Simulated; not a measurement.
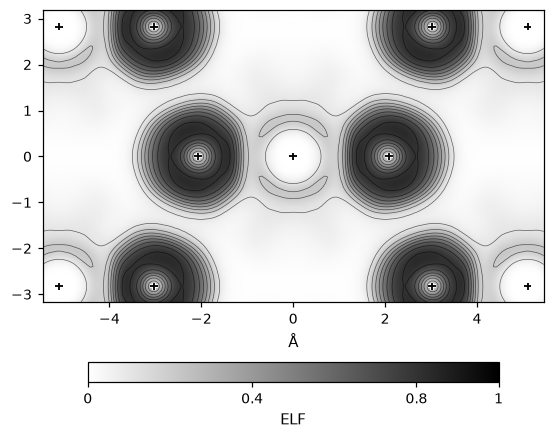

The ELF on a plane through atoms (crosses mark nuclei in the plane).

All numbers below come from DFT r2SCAN, scalar-relativistic, plane waves, PAW.

Candidates:
A. Ge, a = 2.77 Å, b = 5.10 Å, c = 2.65 Å, α = 90.00°, β = 90.00°, γ = 90.00°. Space group Cmmm; a cell that goes back to a database of computed crystals (as listed there, or changed since), not necessarily the ambient phase.
B. SnO2, a = 4.00 Å, b = 4.00 Å, c = 10.20 Å, α = 90.00°, β = 90.00°, γ = 90.00°. Space group I4₁/amd; a cell that goes back to a database of computed crystals (as listed there, or changed since), not necessarily the ambient phase.

Question: Which candidate gave the map?

Answer: Candidate B: SnO2 on the (110) plane of the conventional cell, which holds Sn and O. Sn–O (2.08 Å): the ELF peaks at about 0.80 in the valence shell of O, 0.6 Å from its nucleus, and is about 0.25 at the midpoint; no localised pair shows between them.

Time and hardware: of two timed runs behind this (r2SCAN single point; inputs of 2 to 6 atoms), the shorter took 32 s of wall time and the longer 52 s, on 1 to 2 threads of Arm Neoverse V1. The hosts were shared, so the times are rough. The program was a development build.
